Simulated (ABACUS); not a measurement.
## Run report: Ac, band-structure run

System: Ac (Fm-3m, 1 atom in the cell).
Method: Kohn-Sham DFT of a periodic cell, PBEsol with D3(BJ), DFT+U, PseudoDojo NC SR 0.4.1 PBEsol standard, unnamed-code NC actinides, no spin polarisation (ABACUS 3.10.1).

The structure derives from an entry of the Crystallography Open Database. It belongs to a series of runs on one base structure; here: bands on the converged density.

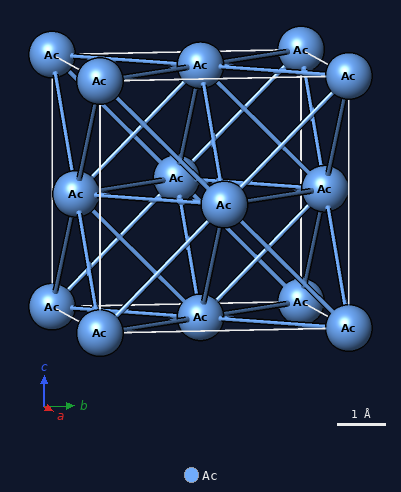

Fig. 1: The structure (ball-and-stick view of the cell 4 times as large as that of the calculation, set on its symmetry axes, seen slightly off an axis). An atom can appear more than once, as a periodic image. Near neighbours in the periodic cell (some may lie outside the picture): Ac has 12 Ac at 3.76 Å.

### Key numbers

```json
{"quantity": "outcome", "value": "converged"}
{"quantity": "space group (tolerance 0.01 Å)", "value": "Fm-3m (225)"}
{"quantity": "electrons treated", "value": "29"}
{"quantity": "hardware", "value": "4 threads of AMD EPYC (Zen 3), 16 GiB of memory available, shared host"}
{"quantity": "wall time", "value": "3.4 s (CPU time 8.5 s)"}
{"quantity": "peak memory", "value": "0.44 GiB"}
```

### Remarks

Settings noted for this run: bands on the converged density. Points of doubt noted for this run: home made orbitals. Spin–orbit coupling is left out, which matters for Ac.

### Input file
```
INPUT_PARAMETERS
suffix              Ac
calculation         nscf
basis_type          lcao
pseudo_dir          ./
orbital_dir         ./
symmetry            -1
dft_functional      pbesol
ecutwfc             113.0
pseudo_rcut         7
nspin               1
nbands              25
ks_solver           genelpa
smearing_method     gauss
smearing_sigma      0.00734986
scf_thr             1e-06
scf_nmax            120
mixing_type         broyden
mixing_beta         0.2
vdw_method          d3_bj
dft_plus_u          1
orbital_corr        3
hubbard_u           4
mixing_restart      0.0005
mixing_dmr          1
init_chg            file
out_band            1
```

### File STRU
```
ATOMIC_SPECIES
Ac 227.0277 Ac.upf

NUMERICAL_ORBITAL
Ac_confined-atom_8au_4s3p3d1f.orb

LATTICE_CONSTANT
1.8897261246

LATTICE_VECTORS
0.0000000000 2.6555000000 2.6555000000
2.6555000000 0.0000000000 2.6555000000
2.6555000000 2.6555000000 0.0000000000

ATOMIC_POSITIONS
Direct

Ac
0.0
1
0.0000000000 0.0000000000 0.0000000000 1 1 1
```

### File KPT
```
K_POINTS
12
Line
0.00000000 0.00000000 0.00000000 10 // G
0.50000000 0.00000000 0.50000000 10 // X
0.50000000 0.25000000 0.75000000 10 // W
0.37500000 0.37500000 0.75000000 10 // K
0.00000000 0.00000000 0.00000000 10 // G
0.50000000 0.50000000 0.50000000 10 // L
0.62500000 0.25000000 0.62500000 10 // U
0.50000000 0.25000000 0.75000000 10 // W
0.50000000 0.50000000 0.50000000 10 // L
0.37500000 0.37500000 0.75000000 1 // K
0.62500000 0.25000000 0.62500000 10 // U
0.50000000 0.00000000 0.50000000 1 // X
```

Run as:
```bash
OMP_NUM_THREADS=1 mpirun -np 4 abacus > log
```

### What the program printed
```
ABACUS v3.10.1

               Atomic-orbital Based Ab-initio Computation at UStc

 ------------------------------------------------------------------------------------

 READING GENERAL INFORMATION
                           global_out_dir = OUT.Ac/
                           global_in_card = INPUT
                               pseudo_dir = ./
                              orbital_dir = ./
                                    DSIZE = 4
                                    GSIZE = 1

 READING UNITCELL INFORMATION
                                    ntype = 1
                  lattice constant (Bohr) = 1.88973
              lattice constant (Angstrom) = 1

 READING ATOM TYPE 1
                               atom label = Ac
                      L=0, number of zeta = 4
                      L=1, number of zeta = 3
                      L=2, number of zeta = 3
                      L=3, number of zeta = 1
             number of atom for this type = 1

                        TOTAL ATOM NUMBER = 1
DIRECT COORDINATES
    atom                   x                   y                   z     mag                  vx                  vy                  vz
taud_Ac1            0.0000000000        0.0000000000        0.0000000000  0.0000        0.0000000000        0.0000000000        0.0000000000

                          Volume (Bohr^3) = 252.735
                             Volume (A^3) = 37.4514

 Lattice vectors: (Cartesian coordinate: in unit of a_0)
                   +0             +2.6555             +2.6555
              +2.6555                  +0             +2.6555
              +2.6555             +2.6555                  +0
 Reciprocal vectors: (Cartesian coordinate: in unit of 2 pi/a_0)
            -0.188288           +0.188288           +0.188288
            +0.188288           -0.188288           +0.188288
            +0.188288           +0.188288           -0.188288
 The esolver type has been set to : ksdft_lcao

                PAO radial cut off (Bohr) = 7

 Read in pseudopotential file is Ac.upf
                     pseudopotential type = NC
          exchange-correlation functional = PBESOL
                 nonlocal core correction = 1
                        valence electrons = 29
                                     lmax = 3
                           number of zeta = 7
                     number of projectors = 10
                           L of projector = 0
                           L of projector = 0
                           L of projector = 0
                           L of projector = 1
                           L of projector = 1
                           L of projector = 1
                           L of projector = 2
                           L of projector = 2
                           L of projector = 3
                           L of projector = 3
     initial pseudo atomic orbital number = 19

 SETUP THE ELECTRONS NUMBER
            electron number of element Ac = 29
      total electron number of element Ac = 29
            AUTOSET number of electrons:  = 29
                           occupied bands = 15
                                   NLOCAL = 35
                                   NBANDS = 25
                                   NBANDS = 25
                                   NLOCAL = 35

%%%%%%%%%%%%%%%%%%%%%%%%%%%%%%%%%%%%%%%%%%%%%%%%%%%%%%%%%%%%%%%%%%%%%%%%%%%%%%%%%%%%%%%%%%%%%%%%%%%%%%%%%%
 Warning: the number of valence electrons in pseudopotential > 3 for Ac: [Rn] 6d1 7s2
 Pseudopotentials with additional electrons can yield (more) accurate outcomes, but may be less efficient.
 If you're confident that your chosen pseudopotential is appropriate, you can safely ignore this warning.
%%%%%%%%%%%%%%%%%%%%%%%%%%%%%%%%%%%%%%%%%%%%%%%%%%%%%%%%%%%%%%%%%%%%%%%%%%%%%%%%%%%%%%%%%%%%%%%%%%%%%%%%%%

 SETUP THE PLANE WAVE BASIS
 energy cutoff for charge/potential (unit:Ry) = 452
            fft grid for charge/potential = [ 50, 50, 50 ]
                        fft grid division = [ 5, 5, 5 ]
        big fft grid for charge/potential = [ 10, 10, 10 ]
                                     nbxx = 300
                                     nrxx = 37500

 SETUP PLANE WAVES FOR CHARGE/POTENTIAL
                    number of plane waves = 40857
                         number of sticks = 1561

 PARALLEL PW FOR CHARGE/POTENTIAL
     PROC   COLUMNS(POT)             PW
        1            390          10214
        2            390          10215
        3            389          10214
        4            392          10214
 --------------- sum -------------------
        4           1561          40857
                            number of |g| = 383
                                  max |g| = 40.8413
                                  min |g| = 0.28362

----------- Double Check Mixing Parameters Begin ------------
mixing_type: broyden
mixing_beta: 0.2
mixing_gg0: 1
mixing_gg0_min: 0.1
mixing_ndim: 8
----------- Double Check Mixing Parameters End ------------

 SETUP K-POINTS
                                    nspin = 1
                                   nkstot = 102
K-POINTS DIRECT COORDINATES
 KPOINTS    DIRECT_X    DIRECT_Y    DIRECT_Z  WEIGHT
       1  0.00000000  0.00000000  0.00000000  1.0000
       2  0.05000000  0.00000000  0.05000000  1.0000
       3  0.10000000  0.00000000  0.10000000  1.0000
       4  0.15000000  0.00000000  0.15000000  1.0000
       5  0.20000000  0.00000000  0.20000000  1.0000
       6  0.25000000  0.00000000  0.25000000  1.0000
       7  0.30000000  0.00000000  0.30000000  1.0000
       8  0.35000000  0.00000000  0.35000000  1.0000
       9  0.40000000  0.00000000  0.40000000  1.0000
      10  0.45000000  0.00000000  0.45000000  1.0000
      11  0.50000000  0.00000000  0.50000000  1.0000
      12  0.50000000  0.02500000  0.52500000  1.0000
      13  0.50000000  0.05000000  0.55000000  1.0000
      14  0.50000000  0.07500000  0.57500000  1.0000
      15  0.50000000  0.10000000  0.60000000  1.0000
      16  0.50000000  0.12500000  0.62500000  1.0000
      17  0.50000000  0.15000000  0.65000000  1.0000
      18  0.50000000  0.17500000  0.67500000  1.0000
      19  0.50000000  0.20000000  0.70000000  1.0000
      20  0.50000000  0.22500000  0.72500000  1.0000
      21  0.50000000  0.25000000  0.75000000  1.0000
      22  0.48750000  0.26250000  0.75000000  1.0000
      23  0.47500000  0.27500000  0.75000000  1.0000
      24  0.46250000  0.28750000  0.75000000  1.0000
      25  0.45000000  0.30000000  0.75000000  1.0000
      26  0.43750000  0.31250000  0.75000000  1.0000
      27  0.42500000  0.32500000  0.75000000  1.0000
      28  0.41250000  0.33750000  0.75000000  1.0000
      29  0.40000000  0.35000000  0.75000000  1.0000
      30  0.38750000  0.36250000  0.75000000  1.0000
[... 72 further k points ...]

           k-point number in this process = 102
       minimum distributed K point number = 102

[... K-POINTS CARTESIAN COORDINATES: 102 rows ...]

[... K-POINTS DIRECT COORDINATES: 102 rows ...]

 SETUP PLANE WAVES FOR WAVE FUNCTIONS
     energy cutoff for wavefunc (unit:Ry) = 113
              fft grid for wave functions = [ 50, 50, 50 ]
                    number of plane waves = 6183
                         number of sticks = 439

 PARALLEL PW FOR WAVE FUNCTIONS
     PROC   COLUMNS(POT)             PW
        1            110           1546
        2            109           1546
        3            110           1545
        4            110           1546
 --------------- sum -------------------
        4            439           6183

 SET NONLOCAL PSEUDOPOTENTIAL PROJECTORS
 max number of nonlocal projetors among all species is 10

 -------------------------------------------
 NONSELF-CONSISTENT
 -------------------------------------------

DFT-D3 Dispersion correction parameters autoset
----------------------------------
 Parameters  Original   Autoset
----------------------------------
         s6    default     1.0000
         s8    default     2.9491
         a1    default     0.4466
         a2    default     6.1742
----------------------------------
XC functional: pbesol

 SETUP SEARCHING RADIUS FOR PROGRAM TO SEARCH ADJACENT ATOMS
                  longest orb rcut (Bohr) = 8
   longest nonlocal projector rcut (Bohr) = 2.86
                     search radius (Bohr) = 21.7
              searching radius is (Bohr)) = 21.7
         searching radius unit is (Bohr)) = 1.89
                         PeriodicBoundary = 1
                        Radius(unit:lat0) = 11.5
                                   glayer = [ 5, 5, 5 ]
                             glayer_minus = [ 4, 4, 4 ]

Find the coordinate range of the input atom(unit:lat0).
                                  min_tau = [ -21.2, -21.2, -21.2 ]
                                  max_tau = [ 21.2, 21.2, 21.2 ]
                                BoxNumber = [ 9, 9, 9 ]

 SETUP EXTENDED REAL SPACE GRID FOR GRID INTEGRATION
                          real space grid = [ 50, 50, 50 ]
                 big cell numbers in grid = [ 10, 10, 10 ]
             meshcell numbers in big cell = [ 5, 5, 5 ]
                        extended fft grid = [ 14, 14, 14 ]
                dimension of extened grid = [ 39, 39, 39 ]
                            UnitCellTotal = 125
              Atom number in sub-FFT-grid = 1
    Local orbitals number in sub-FFT-grid = 35
                                ParaV.nnr = 27540
                                 init_chg = file
 try to read charge from file
 Read in the charge density: OUT.Ac//Ac-CHARGE-DENSITY.restart

 LCAO ALGORITHM --------------- ION=   1  ELEC=   1--------------------------------
//=========================L(S)DA+U===========================//
atom_type=0  L=3  chi=0    U=4eV
Local occupation matrices
atoms  0
L  3
zeta  0
eigenvalues  0
  0.00201030  0.00128991  0.00128991  0.00128991  0.00385537  0.00201031  0.00201031  0.01375602
//=======================================================//
[... levels at 102 k points of this process ...]

 Density error is 0.000000000000
----------------------------------------------------------
     Energy           Rydberg                 eV
----------------------------------------------------------
 E_KohnSham     -798.2414701358      -10860.6323737441
 E_KS(sigma->0) -798.2412564191      -10860.6294659789
 E_Harris       -798.2414701358      -10860.6323737441
 E_band         -143.7241940275      -1955.4679792321
 E_one_elec     -559.7320288277      -7615.5449451569
 E_Hartree      242.8205465377       3303.7430243873
 E_xc           -97.0961104507       -1321.0603557668
 E_Ewald        -384.1909255030      -5227.1857067346
 E_entropy(-TS) -0.0004274335        -0.0058155304
 E_descf        0.0000000000         0.0000000000
 E_vdwD3        -0.0425338605        -0.5787028606
 E_exx          0.0000000000         0.0000000000
 E_Fermi        1.2287661078         16.7182205752
----------------------------------------------------------

 charge density convergence is achieved
 final etot is -10860.63237374408 eV
 EFERMI = 16.71822057519 eV

 STATE ENERGY(eV) AND OCCUPATIONS    NSPIN == 1
 1/102 kpoint (Cartesian) = 0.00000 0.00000 0.00000 (1262 pws)
       1    -240.106992       0.019608
       2    -152.494808       0.019608
       3    -152.494808       0.019608
       4    -152.494808       0.019608
       5     -57.764002       0.019608
       6     -57.764002       0.019608
       7     -57.757087       0.019608
       8     -57.757087       0.019608
       9     -57.757087       0.019608
      10     -18.748092       0.019608
      11       2.526853       0.019608
      12       2.526853       0.019608
      13       2.526853       0.019608
      14      12.244984       0.019608
      15      18.269398       0.000000
      16      18.269398       0.000000
      17      18.269398       0.000000
      18      20.899377       0.000000
      19      21.479777       0.000000
      20      21.479777       0.000000
      21      22.351038       0.000000
      22      22.351038       0.000000
      23      22.351038       0.000000
      24      25.167824       0.000000
      25      25.167824       0.000000

 2/102 kpoint (Cartesian) = 0.00000 0.01883 0.00000 (1261 pws)
       1    -240.106993       0.019608
       2    -152.494813       0.019608
       3    -152.494813       0.019608
       4    -152.494811       0.019608
       5     -57.764009       0.019608
       6     -57.763990       0.019608
       7     -57.757089       0.019608
       8     -57.757051       0.019608
       9     -57.757051       0.019608
      10     -18.741790       0.019608
      11       2.457749       0.019608
      12       2.505027       0.019608
      13       2.505027       0.019608
      14      12.388810       0.019608
      15      18.025896       0.000000
      16      18.338829       0.000000
      17      18.338829       0.000000
      18      20.865918       0.000000
      19      21.087353       0.000000
      20      21.504816       0.000000
      21      22.394305       0.000000
      22      22.394305       0.000000
      23      22.661005       0.000000
      24      25.157333       0.000000
      25      25.171044       0.000000

 3/102 kpoint (Cartesian) = 0.00000 0.03766 0.00000 (1269 pws)
       1    -240.106995       0.019608
       2    -152.494823       0.019608
       3    -152.494823       0.019608
       4    -152.494816       0.019608
       5     -57.764033       0.019608
       6     -57.763955       0.019608
       7     -57.757100       0.019608
       8     -57.756955       0.019608
       9     -57.756955       0.019608
      10     -18.723465       0.019608
      11       2.267135       0.019608
      12       2.442767       0.019608
      13       2.442767       0.019608
      14      12.795967       0.019608
      15      17.492892       0.000000
      16      18.543502       0.000000
      17      18.543502       0.000000
      18      19.942310       0.000000
      19      21.532372       0.000000
      20      21.578112       0.000000
      21      22.523007       0.000000
      22      22.523007       0.000000
      23      23.122943       0.000000
      24      25.125310       0.000000
      25      25.180300       0.000000

 4/102 kpoint (Cartesian) = 0.00000 0.05649 0.00000 (1272 pws)
       1    -240.106996       0.019608
       2    -152.494830       0.019608
       3    -152.494830       0.019608
       4    -152.494824       0.019608
       5     -57.764067       0.019608
       6     -57.763902       0.019608
       7     -57.757127       0.019608
       8     -57.756820       0.019608
       9     -57.756820       0.019608
      10     -18.694810       0.019608
      11       1.992628       0.019608
      12       2.348354       0.019608
      13       2.348354       0.019608
      14      13.397663       0.019608
      15      16.912814       0.000058
      16      18.873152       0.000000
      17      18.873152       0.000000
      18      19.069773       0.000000
      19      21.696168       0.000000
      20      22.083044       0.000000
      21      22.728950       0.000000
      22      22.728950       0.000000
      23      23.524033       0.000000
      24      25.070086       0.000000
      25      25.194140       0.000000

 5/102 kpoint (Cartesian) = 0.00000 0.07532 0.00000 (1271 pws)
       1    -240.106996       0.019608
       2    -152.494836       0.019608
       3    -152.494836       0.019608
       4    -152.494832       0.019608
       5     -57.764106       0.019608
       6     -57.763837       0.019608
       7     -57.757165       0.019608
       8     -57.756660       0.019608
       9     -57.756660       0.019608
      10     -18.658490       0.019608
      11       1.677736       0.019608
      12       2.233039       0.019608
      13       2.233039       0.019608
      14      14.070967       0.019608
      15      16.378128       0.019608
      16      18.373501       0.000000
      17      19.312132       0.000000
      18      19.312132       0.000000
      19      21.855166       0.000000
      20      22.652093       0.000000
      21      22.992899       0.000000
      22      22.992899       0.000000
      23      23.847738       0.000000
      24      24.989368       0.000000
      25      25.209834       0.000000

 6/102 kpoint (Cartesian) = 0.00000 0.09414 0.00000 (1270 pws)
       1    -240.106996       0.019608
       2    -152.494838       0.019608
       3    -152.494838       0.019608
       4    -152.494838       0.019608
       5     -57.764148       0.019608
       6     -57.763767       0.019608
       7     -57.757211       0.019608
       8     -57.756487       0.019608
       9     -57.756487       0.019608
      10     -18.617930       0.019608
      11       1.360711       0.019608
      12       2.109372       0.019608
      13       2.109372       0.019608
      14      14.595414       0.019608
      15      15.914066       0.019608
      16      18.061608       0.000000
      17      19.840375       0.000000
      18      19.840375       0.000000
      19      22.049687       0.000000
      20      23.182986       0.000000
      21      23.287679       0.000000
      22      23.287679       0.000000
      23      24.112051       0.000000
      24      24.881539       0.000000
      25      25.223405       0.000000

[... levels at 96 further k points ...]

 --------------------------------------------
 !FINAL_ETOT_IS -10860.6323737440816330 eV
 --------------------------------------------

 Output bands in file: OUT.Ac/BANDS_1.dat
```

### Standard output
```
ABACUS v3.10.1

               Atomic-orbital Based Ab-initio Computation at UStc

%%%%%%%%%%%%%%%%%%%%%%%%%%%%%%%%%%%%%%%%%%%%%%%%%%%%%%%%%%%%%%%%%%%%%%%%%%%%%%%%%%%%%%%%%%%%%%%%%%%%%%%%%
 Warning: the number of valence electrons in pseudopotential > 3 for Ac: [Rn] 6d1 7s2
 Pseudopotentials with additional electrons can yield (more) accurate outcomes, but may be less efficient.
 If you're confident that your chosen pseudopotential is appropriate, you can safely ignore this warning.
%%%%%%%%%%%%%%%%%%%%%%%%%%%%%%%%%%%%%%%%%%%%%%%%%%%%%%%%%%%%%%%%%%%%%%%%%%%%%%%%%%%%%%%%%%%%%%%%%%%%%%%%%

 UNIFORM GRID DIM        : 50 * 50 * 50
 UNIFORM GRID DIM(BIG)   : 10 * 10 * 10
 ---------------------------------------------------------
 ---------------------------------------------------------
 SPIN    KPOINTS         PROCESSORS  THREADS     NBASE
 1       102             4           4           35
 ---------------------------------------------------------
 Use Systematically Improvable Atomic bases
 ---------------------------------------------------------
 ELEMENT ORBITALS        NBASE       NATOM       XC
 Ac      4s3p3d1f-8au    35          1
 ---------------------------------------------------------
 Initial plane wave basis and FFT box
 ---------------------------------------------------------
 -------------------------------------------
 NONSELF-CONSISTENT :
 -------------------------------------------
 START CHARGE      : file
 ITER       ETOT/eV          EDIFF/eV         DRHO     TIME/s
 GE1     -1.08606324e+04   0.00000000e+00   0.0000e+00   1.07
```
